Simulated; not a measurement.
Eu: single-point calculation (part 2 of 2)

The same run, continued: Eu (Cmcm, 2 atoms in the cell); DFT, PBE, PAW with the program's default frozen-core files, scalar-relativistic; cutoff 420 eV, 12×12×5 k-mesh, Fermi–Dirac smearing of 0.08 eV, non-collinear spins. The structure derives from a Materials Project entry. The run did not end well. It belongs to a series of runs on one base structure; here: spiral at 1 of the way from GAMMA to S, PAW files.

Geometry of the input (Å; fractional positions):
```
1.9971  -3.4797  0.0000
1.9971  3.4797  0.0000
0.0000  0.0000  6.3407
Eu 0.8369  0.1631  0.7500
Eu 0.1631  0.8369  0.2500
```

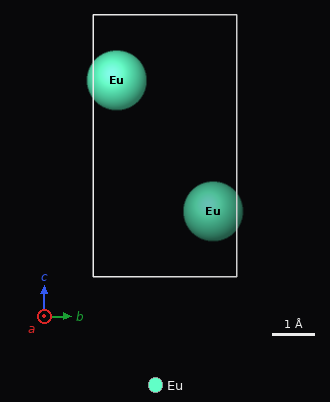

Fig. 1: The input geometry (ball-and-stick view of the cell of the calculation, along the a axis). An atom can appear more than once, as a periodic image.

**Output, continued**
```
SCF iter   1: F=—  HF=-17529.240703 eV  |F-HF|=—  |Δ(HF+E_count)|=         —  Δρ=5.24e-1  dr2=5.23e0  dr2_m=5.69e1  ethr=3.10e-3  |M|=1.45e1 ∫|m|=1.52e1 μB  |m|>n=0.0e0 m-floor=0.0e0 τ_xc=9.2e-2 mc-row=0.0e0  β_m=1.00  ⟨swp⟩=19.2  Hψ=83460  notcnv=0
preconditioner: auto → Kerker (q_TF=auto, 2.328 Å⁻¹)  [metal: Δε(μ)=0.002 eV  Ē_g=6.674 eV  σ=0.080 eV  W_gap=0.00  n_scr=22 (ndim 8)  ℏωp=19.4 eV  f_vac=0.000  D(μ)=3.22/eV (n_scr^D=22)]
spin=Noncollinear: Kerker preconditioning applied to the charge; magnetization (m_x, m_y, m_z) channels mix plain (no charge-response kernel on spin).
SCF iter   2: F=—  HF=-17516.845646 eV  |F-HF|=—  |Δ(HF+E_count)|=    1.24e1  Δρ=6.88e-2  dr2=8.92e-1  dr2_m=1.67e0  ethr=3.10e-3  |M|=1.43e1 ∫|m|=1.50e1 μB  |m|>n=3.0e-3 m-floor=3.0e-3 τ_xc=9.4e-1 mc-row=3.0e-3  β_m=0.30  ⟨swp⟩=16.6  Hψ=62252  notcnv=0  defer=460
SCF iter   3: F=—  HF=-17524.103600 eV  |F-HF|=—  |Δ(HF+E_count)|=    7.26e0  Δρ=3.85e-2  dr2=3.13e-2  dr2_m=3.86e-1  ethr=2.62e-3  |M|=1.40e1 ∫|m|=1.47e1 μB  |m|>n=1.5e-3 m-floor=1.5e-3 τ_xc=6.6e-1 mc-row=1.5e-3  β_m=0.30  ⟨swp⟩=8.5  Hψ=25952  notcnv=0  defer=182
SCF iter   4: F=—  HF=-17528.573403 eV  |F-HF|=—  |Δ(HF+E_count)|=    4.47e0  Δρ=2.98e-2  dr2=4.18e-1  dr2_m=3.43e-1  ethr=9.20e-5  |M|=1.41e1 ∫|m|=1.48e1 μB  |m|>n=4.4e-4 m-floor=4.9e-4 τ_xc=4.6e-1 mc-row=4.9e-4  β_m=1.00  ⟨swp⟩=7.4  Hψ=34591  notcnv=0  defer=154
SCF iter   5: F=—  HF=-17530.671159 eV  |F-HF|=—  |Δ(HF+E_count)|=    2.10e0  Δρ=6.23e-2  dr2=2.69e0  dr2_m=8.19e-1  ethr=9.20e-5  |M|=1.33e1 ∫|m|=1.40e1 μB  |m|>n=4.9e-5 m-floor=4.9e-5 τ_xc=3.5e-1 mc-row=4.9e-5  β_m=0.30  ⟨swp⟩=8.4  Hψ=36066  notcnv=0  defer=266
SCF iter   6: F=—  HF=-17531.744202 eV  |F-HF|=—  |Δ(HF+E_count)|=    1.07e0  Δρ=2.69e-2  dr2=5.49e-1  dr2_m=1.88e-1  ethr=9.20e-5  |M|=1.41e1 ∫|m|=1.47e1 μB  |m|>n=0.0e0 m-floor=0.0e0 τ_xc=2.2e-1 mc-row=0.0e0  β_m=1.00  ⟨swp⟩=5.8  Hψ=34920  notcnv=0  defer=40
SCF iter   7: F=—  HF=-17532.352054 eV  |F-HF|=—  |Δ(HF+E_count)|=   6.08e-1  Δρ=3.45e-2  dr2=8.08e-1  dr2_m=2.51e-1  ethr=9.20e-5  |M|=1.36e1 ∫|m|=1.42e1 μB  |m|>n=0.0e0 m-floor=0.0e0 τ_xc=1.4e-1 mc-row=0.0e0  β_m=0.30  ⟨swp⟩=5.4  Hψ=29783  notcnv=0  defer=39
SCF iter   8: F=—  HF=-17532.620815 eV  |F-HF|=—  |Δ(HF+E_count)|=   2.69e-1  Δρ=1.02e-2  dr2=8.09e-2  dr2_m=1.89e-2  ethr=9.20e-5  |M|=1.38e1 ∫|m|=1.44e1 μB  |m|>n=0.0e0 m-floor=0.0e0 τ_xc=9.8e-2 mc-row=0.0e0  β_m=0.30  ⟨swp⟩=3.4  Hψ=21491  notcnv=0  defer=26
SCF iter   9: F=—  HF=-17532.766728 eV  |F-HF|=—  |Δ(HF+E_count)|=   1.46e-1  Δρ=6.12e-3  dr2=1.22e-4  dr2_m=1.08e-2  ethr=9.20e-5  |M|=1.39e1 ∫|m|=1.45e1 μB  |m|>n=0.0e0 m-floor=0.0e0 τ_xc=7.5e-2 mc-row=0.0e0  β_m=1.00  ⟨swp⟩=2.3  Hψ=17958  notcnv=0  defer=16
SCF iter  10: F=—  HF=-17532.830509 eV  |F-HF|=—  |Δ(HF+E_count)|=   6.38e-2  Δρ=4.63e-3  dr2=1.41e-3  dr2_m=4.76e-3  ethr=3.60e-7  |M|=1.39e1 ∫|m|=1.45e1 μB  |m|>n=0.0e0 m-floor=0.0e0 τ_xc=6.5e-2 mc-row=0.0e0  β_m=0.30  ⟨swp⟩=5.0  Hψ=33232  notcnv=0  defer=11
SCF iter  11: F=—  HF=-17532.878839 eV  |F-HF|=—  |Δ(HF+E_count)|=   4.83e-2  Δρ=3.39e-3  dr2=1.18e-3  dr2_m=2.50e-3  ethr=3.60e-7  |M|=1.39e1 ∫|m|=1.45e1 μB  |m|>n=0.0e0 m-floor=0.0e0 τ_xc=5.7e-2 mc-row=0.0e0  β_m=0.30  ⟨swp⟩=4.3  Hψ=28994  notcnv=0  defer=8
Mixer restart at iter 11: flushing history
spin-set hold released at iteration 11 (site moments contracting): the magnetisation degrees of freedom join the quasi-Newton model from the next iteration; the mixer history was flushed
SCF iter  12: F=—  HF=-17532.902520 eV  |F-HF|=—  |Δ(HF+E_count)|=   2.37e-2  Δρ=2.35e-3  dr2=3.85e-4  dr2_m=1.43e-3  ethr=3.60e-7  |M|=1.39e1 ∫|m|=1.45e1 μB  |m|>n=0.0e0 m-floor=0.0e0 τ_xc=5.2e-2 mc-row=0.0e0  β_m=0.53  ⟨swp⟩=3.5  Hψ=23340  notcnv=0  defer=8
SCF iter  13: F=—  HF=-17532.930438 eV  |F-HF|=—  |Δ(HF+E_count)|=   2.79e-2  Δρ=7.12e-3  dr2=4.25e-2  dr2_m=9.49e-3  ethr=3.60e-7  |M|=1.39e1 ∫|m|=1.46e1 μB  |m|>n=0.0e0 m-floor=0.0e0 τ_xc=4.5e-2 mc-row=0.0e0  β_m=0.30  ⟨swp⟩=5.8  Hψ=37918  notcnv=0  defer=25  recentre
SCF iter  14: F=—  HF=-17532.925543 eV  |F-HF|=—  |Δ(HF+E_count)|=   4.90e-3  Δρ=1.17e-3  dr2=4.11e-4  dr2_m=4.23e-4  ethr=3.60e-7  |M|=1.39e1 ∫|m|=1.45e1 μB  |m|>n=0.0e0 m-floor=0.0e0 τ_xc=4.5e-2 mc-row=0.0e0  β_m=0.41  ⟨swp⟩=5.5  Hψ=33650  notcnv=0  defer=8
SCF iter  15: F=—  HF=-17532.926901 eV  |F-HF|=—  |Δ(HF+E_count)|=   1.36e-3  Δρ=1.27e-3  dr2=8.07e-4  dr2_m=5.61e-4  ethr=3.60e-7  |M|=1.39e1 ∫|m|=1.45e1 μB  |m|>n=0.0e0 m-floor=0.0e0 τ_xc=4.5e-2 mc-row=0.0e0  β_m=0.62  ⟨swp⟩=3.2  Hψ=22401  notcnv=0  defer=4
SCF iter  16: F=—  HF=-17532.926941 eV  |F-HF|=—  |Δ(HF+E_count)|=   3.95e-5  Δρ=1.06e-3  dr2=1.17e-4  dr2_m=2.95e-4  ethr=3.60e-7  |M|=1.39e1 ∫|m|=1.45e1 μB  |m|>n=0.0e0 m-floor=0.0e0 τ_xc=4.5e-2 mc-row=0.0e0  β_m=0.81  ⟨swp⟩=3.0  Hψ=20185  notcnv=0  defer=2
SCF iter  17: F=—  HF=-17532.927098 eV  |F-HF|=—  |Δ(HF+E_count)|=   1.57e-4  Δρ=1.05e-3  dr2=1.45e-4  dr2_m=2.62e-4  ethr=3.44e-7  |M|=1.39e1 ∫|m|=1.45e1 μB  |m|>n=0.0e0 m-floor=0.0e0 τ_xc=4.6e-2 mc-row=0.0e0  β_m=0.55  ⟨swp⟩=3.1  Hψ=19532  notcnv=0  defer=1
SCF iter  18: F=—  HF=-17532.927193 eV  |F-HF|=—  |Δ(HF+E_count)|=   9.51e-5  Δρ=1.05e-3  dr2=5.92e-5  dr2_m=2.43e-4  ethr=3.44e-7  |M|=1.39e1 ∫|m|=1.45e1 μB  |m|>n=0.0e0 m-floor=0.0e0 τ_xc=4.7e-2 mc-row=0.0e0  β_m=0.04  ⟨swp⟩=3.0  Hψ=16920  notcnv=0  defer=1
SCF iter  19: F=—  HF=-17532.927222 eV  |F-HF|=—  |Δ(HF+E_count)|=   2.88e-5  Δρ=1.05e-3  dr2=3.85e-4  dr2_m=3.15e-4  ethr=1.74e-7  |M|=1.39e1 ∫|m|=1.45e1 μB  |m|>n=0.0e0 m-floor=0.0e0 τ_xc=4.7e-2 mc-row=0.0e0  β_m=0.06  ⟨swp⟩=3.1  Hψ=19970  notcnv=0
SCF iter  20: F=—  HF=-17532.927279 eV  |F-HF|=—  |Δ(HF+E_count)|=   5.73e-5  Δρ=1.03e-3  dr2=9.94e-6  dr2_m=2.27e-4  ethr=1.74e-7  |M|=1.39e1 ∫|m|=1.45e1 μB  |m|>n=0.0e0 m-floor=0.0e0 τ_xc=4.6e-2 mc-row=0.0e0  β_m=0.57  ⟨swp⟩=4.0  Hψ=26614  notcnv=0
SCF iter  21: F=—  HF=-17532.927457 eV  |F-HF|=—  |Δ(HF+E_count)|=   1.78e-4  Δρ=1.02e-3  dr2=8.05e-5  dr2_m=2.33e-4  ethr=2.92e-8  |M|=1.39e1 ∫|m|=1.45e1 μB  |m|>n=0.0e0 m-floor=0.0e0 τ_xc=4.7e-2 mc-row=0.0e0  β_m=0.12  ⟨swp⟩=5.1  Hψ=29254  notcnv=0
SCF iter  22: F=—  HF=-17532.927556 eV  |F-HF|=—  |Δ(HF+E_count)|=   9.90e-5  Δρ=1.03e-3  dr2=1.34e-5  dr2_m=2.28e-4  ethr=2.92e-8  |M|=1.39e1 ∫|m|=1.45e1 μB  |m|>n=0.0e0 m-floor=0.0e0 τ_xc=4.9e-2 mc-row=0.0e0  β_m=0.89  ⟨swp⟩=5.4  Hψ=30828  notcnv=0
SCF iter  23: F=—  HF=-17532.927636 eV  |F-HF|=—  |Δ(HF+E_count)|=   8.04e-5  Δρ=1.03e-3  dr2=4.56e-5  dr2_m=2.30e-4  ethr=2.92e-8  |M|=1.39e1 ∫|m|=1.45e1 μB  |m|>n=0.0e0 m-floor=0.0e0 τ_xc=4.8e-2 mc-row=0.0e0  β_m=0.07  ⟨swp⟩=3.0  Hψ=22458  notcnv=0  defer=1
SCF iter  24: F=—  HF=-17532.927761 eV  |F-HF|=—  |Δ(HF+E_count)|=   1.25e-4  Δρ=1.02e-3  dr2=2.56e-6  dr2_m=2.18e-4  ethr=2.92e-8  |M|=1.39e1 ∫|m|=1.45e1 μB  |m|>n=0.0e0 m-floor=0.0e0 τ_xc=4.7e-2 mc-row=0.0e0  β_m=0.18  ⟨swp⟩=4.4  Hψ=26309  notcnv=0
SCF iter  25: F=—  HF=-17532.928007 eV  |F-HF|=—  |Δ(HF+E_count)|=   2.46e-4  Δρ=1.01e-3  dr2=9.26e-7  dr2_m=2.12e-4  ethr=7.53e-9  |M|=1.39e1 ∫|m|=1.45e1 μB  |m|>n=0.0e0 m-floor=0.0e0 τ_xc=4.7e-2 mc-row=0.0e0  β_m=0.99  ⟨swp⟩=6.8  Hψ=41800  notcnv=0
SCF iter  26: F=—  HF=-17532.928956 eV  |F-HF|=—  |Δ(HF+E_count)|=   9.50e-4  Δρ=9.37e-4  dr2=6.09e-5  dr2_m=2.96e-4  ethr=2.72e-9  |M|=1.39e1 ∫|m|=1.45e1 μB  |m|>n=0.0e0 m-floor=0.0e0 τ_xc=4.5e-2 mc-row=0.0e0  β_m=0.99  ⟨swp⟩=10.0  Hψ=60655  notcnv=0  defer=1
SCF iter  27: F=-17532.928521 eV  HF=-17532.928819 eV  |F-HF|=2.98e-4  |Δ(HF+E_count)|=   1.38e-4  Δρ=9.50e-4  dr2=2.56e-4  dr2_m=2.90e-4  ethr=2.72e-9  |M|=1.39e1 ∫|m|=1.45e1 μB  |m|>n=0.0e0 m-floor=0.0e0 τ_xc=4.5e-2 mc-row=0.0e0  β_m=1.00  ⟨swp⟩=6.9  Hψ=42069  notcnv=0  defer=2
SCF iter  28: F=-17532.926708 eV  HF=-17532.929163 eV  |F-HF|=2.46e-3  |Δ(HF+E_count)|=   3.45e-4  Δρ=1.71e-3  dr2=2.22e-3  dr2_m=2.02e-4  ethr=2.72e-9  |M|=1.39e1 ∫|m|=1.45e1 μB  |m|>n=0.0e0 m-floor=0.0e0 τ_xc=4.3e-2 mc-row=0.0e0  β_m=0.14  ⟨swp⟩=7.9  Hψ=50029  notcnv=0  defer=2  recentre
SCF iter  29: F=-17532.928902 eV  HF=-17532.929028 eV  |F-HF|=1.26e-4  |Δ(HF+E_count)|=   1.35e-4  Δρ=9.46e-4  dr2=1.36e-4  dr2_m=2.53e-4  ethr=2.72e-9  |M|=1.39e1 ∫|m|=1.45e1 μB  |m|>n=0.0e0 m-floor=0.0e0 τ_xc=4.3e-2 mc-row=0.0e0  β_m=0.25  ⟨swp⟩=7.0  Hψ=44883  notcnv=0  defer=2
SCF iter  30: F=-17532.929509 eV  HF=-17532.929528 eV  |F-HF|=1.92e-5  |Δ(HF+E_count)|=   5.00e-4  Δρ=9.00e-4  dr2=7.37e-5  dr2_m=2.76e-4  ethr=2.72e-9  |M|=1.39e1 ∫|m|=1.45e1 μB  |m|>n=0.0e0 m-floor=0.0e0 τ_xc=4.1e-2 mc-row=0.0e0  β_m=0.85  ⟨swp⟩=9.6  Hψ=58226  notcnv=0  defer=3
SCF iter  31: F=-17532.929225 eV  HF=-17532.929189 eV  |F-HF|=3.67e-5  |Δ(HF+E_count)|=   3.39e-4  Δρ=9.59e-4  dr2=4.83e-6  dr2_m=1.98e-4  ethr=2.72e-9  |M|=1.39e1 ∫|m|=1.45e1 μB  |m|>n=0.0e0 m-floor=0.0e0 τ_xc=4.2e-2 mc-row=0.0e0  β_m=0.85  ⟨swp⟩=8.1  Hψ=48125  notcnv=0  defer=3  recentre
SCF iter  32: F=-17532.923573 eV  HF=-17532.930282 eV  |F-HF|=6.71e-3  |Δ(HF+E_count)|=   1.09e-3  Δρ=2.96e-3  dr2=6.16e-3  dr2_m=1.94e-3  ethr=2.72e-9  |M|=1.38e1 ∫|m|=1.45e1 μB  |m|>n=0.0e0 m-floor=0.0e0 τ_xc=3.9e-2 mc-row=0.0e0  β_m=0.85  ⟨swp⟩=9.5  Hψ=59780  notcnv=0  defer=2  recentre
SCF iter  33: F=-17532.928575 eV  HF=-17532.929660 eV  |F-HF|=1.08e-3  |Δ(HF+E_count)|=   6.22e-4  Δρ=9.94e-4  dr2=1.01e-3  dr2_m=3.85e-4  ethr=2.72e-9  |M|=1.39e1 ∫|m|=1.45e1 μB  |m|>n=0.0e0 m-floor=0.0e0 τ_xc=4.1e-2 mc-row=0.0e0  β_m=0.85  ⟨swp⟩=8.3  Hψ=48190  notcnv=0  defer=2  recentre
SCF iter  34: F=-17532.928104 eV  HF=-17532.929671 eV  |F-HF|=1.57e-3  |Δ(HF+E_count)|=   1.14e-5  Δρ=1.46e-3  dr2=1.44e-3  dr2_m=5.93e-4  ethr=2.72e-9  |M|=1.39e1 ∫|m|=1.45e1 μB  |m|>n=0.0e0 m-floor=0.0e0 τ_xc=4.1e-2 mc-row=0.0e0  β_m=0.08  ⟨swp⟩=7.4  Hψ=46477  notcnv=0  defer=1  recentre
SCF iter  35: F=-17532.929498 eV  HF=-17532.929538 eV  |F-HF|=4.01e-5  |Δ(HF+E_count)|=   1.33e-4  Δρ=9.05e-4  dr2=8.89e-5  dr2_m=2.57e-4  ethr=2.72e-9  |M|=1.39e1 ∫|m|=1.45e1 μB  |m|>n=0.0e0 m-floor=0.0e0 τ_xc=4.1e-2 mc-row=0.0e0  β_m=0.00  ⟨swp⟩=6.3  Hψ=38649  notcnv=0
SCF iter  36: F=-17532.929587 eV  HF=-17532.929561 eV  |F-HF|=2.58e-5  |Δ(HF+E_count)|=   2.28e-5  Δρ=9.33e-4  dr2=4.05e-6  dr2_m=1.95e-4  ethr=2.72e-9  |M|=1.39e1 ∫|m|=1.45e1 μB  |m|>n=0.0e0 m-floor=0.0e0 τ_xc=4.1e-2 mc-row=0.0e0  β_m=0.00  ⟨swp⟩=5.0  Hψ=30489  notcnv=0
SCF iter  37: F=-17532.923314 eV  HF=-17532.929966 eV  |F-HF|=6.65e-3  |Δ(HF+E_count)|=   4.05e-4  Δρ=2.44e-3  dr2=6.21e-3  dr2_m=1.28e-3  ethr=2.72e-9  |M|=1.39e1 ∫|m|=1.45e1 μB  |m|>n=0.0e0 m-floor=0.0e0 τ_xc=4.3e-2 mc-row=0.0e0  β_m=0.57  ⟨swp⟩=7.8  Hψ=48678  notcnv=0  recentre
SCF iter  38: F=-17532.929581 eV  HF=-17532.929605 eV  |F-HF|=2.45e-5  |Δ(HF+E_count)|=   3.61e-4  Δρ=9.30e-4  dr2=4.72e-5  dr2_m=1.99e-4  ethr=2.72e-9  |M|=1.39e1 ∫|m|=1.45e1 μB  |m|>n=0.0e0 m-floor=0.0e0 τ_xc=4.1e-2 mc-row=0.0e0  β_m=0.06  ⟨swp⟩=7.8  Hψ=48914  notcnv=0
SCF iter  39: F=-17532.929636 eV  HF=-17532.929622 eV  |F-HF|=1.44e-5  |Δ(HF+E_count)|=   1.65e-5  Δρ=9.39e-4  dr2=8.98e-6  dr2_m=1.89e-4  ethr=2.72e-9  |M|=1.39e1 ∫|m|=1.45e1 μB  |m|>n=0.0e0 m-floor=0.0e0 τ_xc=4.1e-2 mc-row=0.0e0  β_m=0.42  ⟨swp⟩=3.2  Hψ=22525  notcnv=0
SCF iter  40: F=-17532.929724 eV  HF=-17532.929722 eV  |F-HF|=2.17e-6  |Δ(HF+E_count)|=   1.00e-4  Δρ=9.49e-4  dr2=1.64e-5  dr2_m=1.89e-4  ethr=2.72e-9  |M|=1.39e1 ∫|m|=1.45e1 μB  |m|>n=0.0e0 m-floor=0.0e0 τ_xc=4.2e-2 mc-row=0.0e0  β_m=0.95  ⟨swp⟩=6.4  Hψ=36664  notcnv=0
SCF iter  41: F=-17532.929559 eV  HF=-17532.929921 eV  |F-HF|=3.62e-4  |Δ(HF+E_count)|=   1.99e-4  Δρ=9.70e-4  dr2=3.15e-4  dr2_m=2.42e-4  ethr=2.72e-9  |M|=1.39e1 ∫|m|=1.45e1 μB  |m|>n=0.0e0 m-floor=0.0e0 τ_xc=4.2e-2 mc-row=0.0e0  β_m=0.95  ⟨swp⟩=7.3  Hψ=43134  notcnv=0  recentre
SCF iter  42: F=-17532.929738 eV  HF=-17532.929750 eV  |F-HF|=1.27e-5  |Δ(HF+E_count)|=   1.71e-4  Δρ=9.25e-4  dr2=2.61e-5  dr2_m=1.90e-4  ethr=2.72e-9  |M|=1.39e1 ∫|m|=1.45e1 μB  |m|>n=0.0e0 m-floor=0.0e0 τ_xc=4.2e-2 mc-row=0.0e0  β_m=0.97  ⟨swp⟩=6.9  Hψ=42023  notcnv=0
SCF iter  43: F=-17532.929806 eV  HF=-17532.929822 eV  |F-HF|=1.57e-5  |Δ(HF+E_count)|=   7.12e-5  Δρ=9.20e-4  dr2=3.21e-5  dr2_m=1.88e-4  ethr=2.72e-9  |M|=1.39e1 ∫|m|=1.45e1 μB  |m|>n=0.0e0 m-floor=0.0e0 τ_xc=4.2e-2 mc-row=0.0e0  β_m=0.05  ⟨swp⟩=5.4  Hψ=31221  notcnv=0
SCF iter  44: F=-17532.929883 eV  HF=-17532.929869 eV  |F-HF|=1.49e-5  |Δ(HF+E_count)|=   4.69e-5  Δρ=9.26e-4  dr2=1.69e-6  dr2_m=1.82e-4  ethr=2.72e-9  |M|=1.39e1 ∫|m|=1.45e1 μB  |m|>n=0.0e0 m-floor=0.0e0 τ_xc=4.2e-2 mc-row=0.0e0  β_m=0.18  ⟨swp⟩=5.3  Hψ=29279  notcnv=0
SCF iter  45: F=-17532.930011 eV  HF=-17532.929953 eV  |F-HF|=5.75e-5  |Δ(HF+E_count)|=   8.47e-5  Δρ=9.08e-4  dr2=4.83e-6  dr2_m=1.88e-4  ethr=2.72e-9  |M|=1.39e1 ∫|m|=1.46e1 μB  |m|>n=0.0e0 m-floor=0.0e0 τ_xc=4.4e-2 mc-row=0.0e0  β_m=1.00  ⟨swp⟩=8.5  Hψ=50800  notcnv=0
SCF iter  46: F=-17532.930208 eV  HF=-17532.930479 eV  |F-HF|=2.71e-4  |Δ(HF+E_count)|=   5.26e-4  Δρ=8.37e-4  dr2=3.23e-4  dr2_m=2.75e-4  ethr=2.72e-9  |M|=1.38e1 ∫|m|=1.45e1 μB  |m|>n=0.0e0 m-floor=0.0e0 τ_xc=4.1e-2 mc-row=0.0e0  β_m=0.03  ⟨swp⟩=8.8  Hψ=52910  notcnv=0
SCF iter  47: F=-17532.930443 eV  HF=-17532.930172 eV  |F-HF|=2.72e-4  |Δ(HF+E_count)|=   3.07e-4  Δρ=8.76e-4  dr2=5.42e-5  dr2_m=2.46e-4  ethr=2.72e-9  |M|=1.38e1 ∫|m|=1.45e1 μB  |m|>n=0.0e0 m-floor=0.0e0 τ_xc=3.5e-2 mc-row=0.0e0  β_m=0.54  ⟨swp⟩=9.1  Hψ=55241  notcnv=0
SCF iter  48: F=-17532.930862 eV  HF=-17532.930833 eV  |F-HF|=2.91e-5  |Δ(HF+E_count)|=   6.61e-4  Δρ=8.16e-4  dr2=3.11e-6  dr2_m=2.18e-4  ethr=2.72e-9  |M|=1.38e1 ∫|m|=1.45e1 μB  |m|>n=0.0e0 m-floor=0.0e0 τ_xc=3.9e-2 mc-row=0.0e0  β_m=0.17  ⟨swp⟩=8.1  Hψ=49225  notcnv=0
SCF iter  49: F=-17532.931135 eV  HF=-17532.931164 eV  |F-HF|=2.90e-5  |Δ(HF+E_count)|=   3.32e-4  Δρ=8.40e-4  dr2=6.63e-5  dr2_m=2.60e-4  ethr=2.72e-9  |M|=1.38e1 ∫|m|=1.45e1 μB  |m|>n=0.0e0 m-floor=0.0e0 τ_xc=4.0e-2 mc-row=0.0e0  β_m=0.89  ⟨swp⟩=8.4  Hψ=49776  notcnv=0
SCF iter  50: F=-17532.930674 eV  HF=-17532.930680 eV  |F-HF|=6.13e-6  |Δ(HF+E_count)|=   4.84e-4  Δρ=8.46e-4  dr2=1.83e-5  dr2_m=1.85e-4  ethr=2.72e-9  |M|=1.38e1 ∫|m|=1.45e1 μB  |m|>n=0.0e0 m-floor=0.0e0 τ_xc=4.1e-2 mc-row=0.0e0  β_m=0.89  ⟨swp⟩=9.1  Hψ=56110  notcnv=0  recentre
SCF iter  51: F=-17532.930846 eV  HF=-17532.930976 eV  |F-HF|=1.30e-4  |Δ(HF+E_count)|=   2.96e-4  Δρ=8.74e-4  dr2=1.27e-4  dr2_m=1.83e-4  ethr=2.72e-9  |M|=1.38e1 ∫|m|=1.45e1 μB  |m|>n=0.0e0 m-floor=0.0e0 τ_xc=3.9e-2 mc-row=0.0e0  β_m=0.89  ⟨swp⟩=7.9  Hψ=46751  notcnv=0  recentre
```

**Outcome**

| quantity | value |
| --- | --- |
| outcome | stopped at the time limit |
| space group (tolerance 0.01 Å) | Cmcm (63) |
| wall time | 28 min (CPU time 56 min) |
| peak memory | 1.4 GiB |

The run was cut off by its time limit, so the output is incomplete.

Hardware used: 2 threads of Arm Neoverse N1. The host was shared, and the program was a development build.
